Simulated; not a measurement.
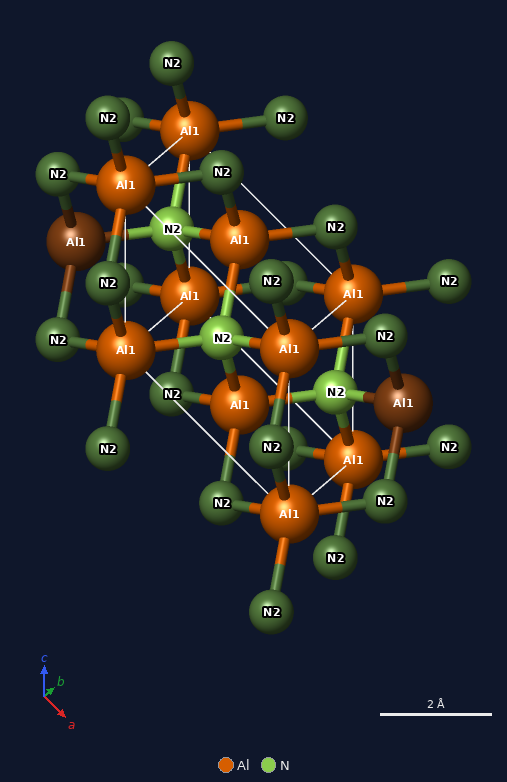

Fig. 1: The input geometry of run 1 (ball-and-stick view of the cell 2 times as large as that of the calculation, set on its symmetry axes, seen slightly off an axis; neighbours outside the cell are drawn fainter; atoms are numbered from 1 in the order of the input).

**What a change does: single-point calculation on AlN**

System: AlN (2 atoms in the cell).
Method of run 1: DFT PBEsol, scalar-relativistic, plane waves, PAW, PAW set soft_1, no spin polarisation.

The structure derives from a Materials Project entry. Text and figures count atoms from 1; the logs count them from 0 in places.

## The input, run 1
```yaml
crystal:
  lattice:
    - [0.0, 2.0864464112, 2.2397618115]
    - [2.2397618115, 0.0, 2.2397618115]
    - [2.2397618115, 2.0864464112, 0.0]
  atoms:
    - { symbol: Al, position: [-0.0112666392, 0.0112666392, 0.0112666392] }
    - { symbol: "N", position: [0.77170281, 0.72829719, 0.72829719] }
basis:
  ecutwfc: 520.0
kpoints:
  mp_grid: { grid: [10, 10, 10] }
hamiltonian:
  xc: pbesol
  pseudopotentials: { kind: paw, paw: { folder: soft_1 } }
scf:
  occupations: { method: gaussian, width: 0.05 }
output:
  forces: true
  stress: true
  eigenvalues: true
```

Launched with:
```bash
dft run input.yaml --threads 1 --pin off --max-ram 2048MiB --backend cpu --events-out ev --progress --plain --runs-dir out
```

Hardware: 1 thread of Intel Xeon (Granite Rapids), 32 GiB of memory available, shared host.

## Output, shortened to warnings, some set-up lines, iterations and results (run 1)
```
Warning: [file] the record states the generating functional pbe (its physics header spells it `PBE`), which answers neither for hamiltonian.xc's functional nor for the pbesol family's — results may be inconsistent (PPs are generated against a specific XC)
Warning: [file] the record states the generating functional pbe (its physics header spells it `PBE`), which answers neither for hamiltonian.xc's functional nor for the pbesol family's — results may be inconsistent (PPs are generated against a specific XC)
Basis set: ecut = 520 eV, 567 PW (Γ), exchange–correlation on 48×48×48 points (8 copies of the dense FFT grid, shifted against one another)
Symmetry: 2 space group operations
k-points: 282 of 1000 (time reversal used)
Initial density: superposition of atomic densities (chi_scale 0.1, normalization cell, long waves kept (reshape's long-wave potential 0.00 eV rms))
[...]
SCF iter   1: F=—  HF=-907.137324 eV  |F-HF|=—  |Δ(HF+E_count)|=         —  Δρ=1.33e-1  dr2=4.52e0  ethr=3.10e-3  ⟨swp⟩=4.3  Hψ=16378  notcnv=0
SCF iter   2: F=—  HF=-905.961209 eV  |F-HF|=—  |Δ(HF+E_count)|=    1.18e0  Δρ=7.55e-2  dr2=7.19e-1  ethr=3.10e-3  ⟨swp⟩=3.0  Hψ=7543  notcnv=0
SCF iter   3: F=—  HF=-905.752884 eV  |F-HF|=—  |Δ(HF+E_count)|=   2.08e-1  Δρ=2.26e-2  dr2=5.37e-2  ethr=3.10e-3  ⟨swp⟩=2.3  Hψ=5345  notcnv=0
SCF iter   4: F=—  HF=-905.738230 eV  |F-HF|=—  |Δ(HF+E_count)|=   1.47e-2  Δρ=1.06e-3  dr2=1.19e-4  ethr=6.71e-4  ⟨swp⟩=2.0  Hψ=3794  notcnv=0
SCF iter   5: F=—  HF=-905.738193 eV  |F-HF|=—  |Δ(HF+E_count)|=   3.67e-5  Δρ=3.25e-4  dr2=6.01e-6  ethr=1.49e-6  ⟨swp⟩=2.2  Hψ=3285  notcnv=0
SCF iter   6: F=—  HF=-905.738182 eV  |F-HF|=—  |Δ(HF+E_count)|=   1.07e-5  Δρ=6.14e-5  dr2=3.80e-7  ethr=7.51e-8  ⟨swp⟩=2.3  Hψ=3206  notcnv=0
SCF iter   7: F=-905.738182 eV  HF=-905.738182 eV  |F-HF|=7.49e-10  |Δ(HF+E_count)|=   1.21e-7  Δρ=7.26e-6  dr2=5.38e-9  ethr=1.25e-9  ⟨swp⟩=5.0  Hψ=11191  notcnv=0
SCF 1 converged in 7 iterations: F = -905.738182 eV  dr2 = 5.38e-9
SCF converged after 7 iterations
Free energy (F): -905.738182 eV
Harris-Foulkes:  -905.738182 eV  (|F-HF|=7.49e-10)
Internal energy: -905.738182 eV  (E = F + TS)
E sigma→0 (E₀):  -905.738182 eV
Fermi energy:    8.541002 eV
--- Per-component energies (eV) ---
  E_band       = 14.222867
  E_kinetic    = 155.983079
  E_local      = -209.068584  (includes V_loc(G=0)·N_el)
  E_nonlocal   = 45.119441
  E_hartree    = 76.413859
  E_xc         = -97.946926
  E_vxc        = -106.429174  (∫ρ·V_xc dr)
  E_paw        = -580.457913  (= ΣΔE_a)
  E_vpaw       = -24.210070  (= ΣTr[D̂ρ^β])
  E_aug_tail   = -0.000028  (compensation charges beyond the density's cutoff)
  E_ewald      = -295.828349
  E_core_change = 0.047238  (= ΣΔE_core)
  E_smearing   = -0.000000  (= −TS)
  E_closure    = 0.000000  (closes the sum)
  Σ components = -905.738182   (vs F -905.738182, Δ=0.00e0)
--- Forces (eV/Å), atoms counted from 1 ---
  atom   1  Al    -2.12309567     0.00000000     0.00000000
  atom   2  N      2.12305192     0.00000000     0.00000000
  max |Σ_I F_I| component: 4.37e-5 eV/Å
--- Stress (GPa, compression-positive) ---
       -2.163296       0.000000       0.000000
        0.000000       8.420760     -10.266765
        0.000000     -10.266762       1.951296
  P = ⅓ Tr σ = 2.7363 GPa (27.363 kbar)
```

For run 2 the input was changed thus:
```diff
-  ecutwfc: 520.0
+  ecutwfc: "51.4 Ry"
-  mp_grid: { grid: [10, 10, 10] }
+  mp_grid: { grid: [10, 10, 10], shift: [0.5, 0.5, 0.5] }
+  convergence: { dr2_threshold: 0.0001 }
```

Predict how the results change.

The free energy of run 2 is 0.30 meV per atom lower, the joint effect of these numerical settings. The gap on the mesh goes from 2.59 to 2.82 eV. The SCF takes 5 iterations against 7. The irreducible k-points go from 282 to 500. The plane waves at Γ go from 567 to 885. On the same kind of shared host run 2 took about 2.4 times as long.

## Output, shortened to warnings, some set-up lines, iterations and results (run 2)
```
Warning: [file] the record states the generating functional pbe (its physics header spells it `PBE`), which answers neither for hamiltonian.xc's functional nor for the pbesol family's — results may be inconsistent (PPs are generated against a specific XC)
Warning: [file] the record states the generating functional pbe (its physics header spells it `PBE`), which answers neither for hamiltonian.xc's functional nor for the pbesol family's — results may be inconsistent (PPs are generated against a specific XC)
Warning: crystal.symmetry: narrowed to the stabiliser of the k-point mesh — unitary ops 2 → 1; excluded 1 operation that carries a point of the 10×10×10 mesh (shift [0.5, 0.5, 0.5]) off the mesh (the run samples exactly the mesh kpoints.mp_grid names, as under crystal.symmetry.detect: false, and its converged state has the mesh's symmetry, not the crystal's; ε∞, the Born charges and the force …
Warning: scf.convergence.dr2_threshold = 1e-4 eV is looser than this run's default, which is 1e-7 eV or tighter. The error in the forces grows as the threshold's square root, so leave the key out unless less accurate forces are enough
Warning: output.stress: scf.convergence.dr2_threshold = 1e-4 eV is looser than the 2e-10 eV advised for a printed stress (1e-10 eV for each atom of the cell: 2). What an SCF threshold leaves in a stress goes as its square root, and in the free energy as the threshold itself, and one threshold admits the most on a small cell: of the crystals measured, under no hybrid functional and no lock of the …
Basis set: ecut = 699.3326265218916 eV, 885 PW (Γ), exchange–correlation on 54×60×54 points (8 copies of the dense FFT grid, shifted against one another)
Symmetry: 1 space group operations
k-points: 500 of 1000 (time reversal used)
Initial density: superposition of atomic densities (chi_scale 0.1, normalization cell, long waves kept (reshape's long-wave potential 0.00 eV rms))
[...]
SCF iter   1: F=—  HF=-907.137969 eV  |F-HF|=—  |Δ(HF+E_count)|=         —  Δρ=1.33e-1  dr2=4.52e0  ethr=3.10e-3  ⟨swp⟩=4.2  Hψ=29024  notcnv=0
SCF iter   2: F=—  HF=-905.961991 eV  |F-HF|=—  |Δ(HF+E_count)|=    1.18e0  Δρ=7.55e-2  dr2=7.20e-1  ethr=3.10e-3  ⟨swp⟩=3.0  Hψ=13470  notcnv=0
SCF iter   3: F=—  HF=-905.753514 eV  |F-HF|=—  |Δ(HF+E_count)|=   2.08e-1  Δρ=2.26e-2  dr2=5.38e-2  ethr=3.10e-3  ⟨swp⟩=2.4  Hψ=9581  notcnv=0
SCF iter   4: F=—  HF=-905.738826 eV  |F-HF|=—  |Δ(HF+E_count)|=   1.47e-2  Δρ=1.04e-3  dr2=1.10e-4  ethr=6.72e-4  ⟨swp⟩=2.0  Hψ=6762  notcnv=0
SCF iter   5: F=-905.738789 eV  HF=-905.738791 eV  |F-HF|=2.00e-6  |Δ(HF+E_count)|=   3.45e-5  Δρ=3.23e-4  dr2=5.94e-6  ethr=1.25e-6  ⟨swp⟩=3.3  Hψ=22377  notcnv=0
SCF 1 converged in 5 iterations: F = -905.738789 eV  dr2 = 5.94e-6
SCF converged after 5 iterations
Free energy (F): -905.738789 eV
Harris-Foulkes:  -905.738791 eV  (|F-HF|=2.00e-6)
Internal energy: -905.738789 eV  (E = F + TS)
E sigma→0 (E₀):  -905.738789 eV
Fermi energy:    8.567775 eV
--- Per-component energies (eV) ---
  E_band       = 14.220671
  E_kinetic    = 156.001895
  E_local      = -209.086552  (includes V_loc(G=0)·N_el)
  E_nonlocal   = 45.111554
  E_hartree    = 76.422043
  E_xc         = -97.950352
  E_vxc        = -106.433823  (∫ρ·V_xc dr)
  E_paw        = -580.456180  (= ΣΔE_a)
  E_vpaw       = -24.208923  (= ΣTr[D̂ρ^β])
  E_aug_tail   = -0.000085  (compensation charges beyond the density's cutoff)
  E_ewald      = -295.828349
  E_core_change = 0.047238  (= ΣΔE_core)
  E_smearing   = -0.000000  (= −TS)
  E_closure    = 0.000000  (closes the sum)
  Σ components = -905.738789   (vs F -905.738789, Δ=0.00e0)
--- Forces (eV/Å), atoms counted from 1 ---
  atom   1  Al    -2.12247260     0.00001163     0.00002373
  atom   2  N      2.12311297    -0.00001124    -0.00002353
  max |Σ_I F_I| component: 6.40e-4 eV/Å
--- Stress (GPa, compression-positive) ---
       -2.186700      -0.000211      -0.000060
       -0.000210       8.401058     -10.265292
       -0.000060     -10.265315       1.927155
  P = ⅓ Tr σ = 2.7138 GPa (27.138 kbar)
```

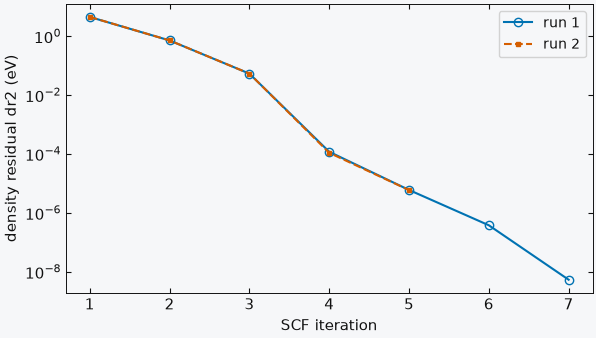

Fig. 2: Convergence of the two runs: density residual dr2 against the SCF iteration. Run 1 takes 7 iterations in all, and run 2 takes 5.

## The two runs side by side

| quantity | run 1 | run 2 |
| --- | --- | --- |
| outcome | converged | converged |
| free energy per atom (eV) | −452.8691 | −452.8694 |
| gap on the mesh (eV) | 2.59 | 2.82 |
| pressure (GPa) | 2.74 | 2.71 |
| largest force (eV/Å) | 2.123 | 2.123 |
| SCF iterations | 7 | 5 |
| irreducible k-points | 282 | 500 |
| plane waves at Γ | 567 | 885 |
| wall time (shared host) | 3.2 s | 7.9 s |

For run 1: Warnings: the PAW datasets were made with another functional. For run 2: These settings are looser than, or depart from, a standard set-up, so the numbers are not reference values for this system. Warnings: the SCF threshold is loose for the printed forces; the PAW datasets were made with another functional; the SCF threshold is looser than advised for the printed stress; the k-point mesh lowers the symmetry that the run can use.
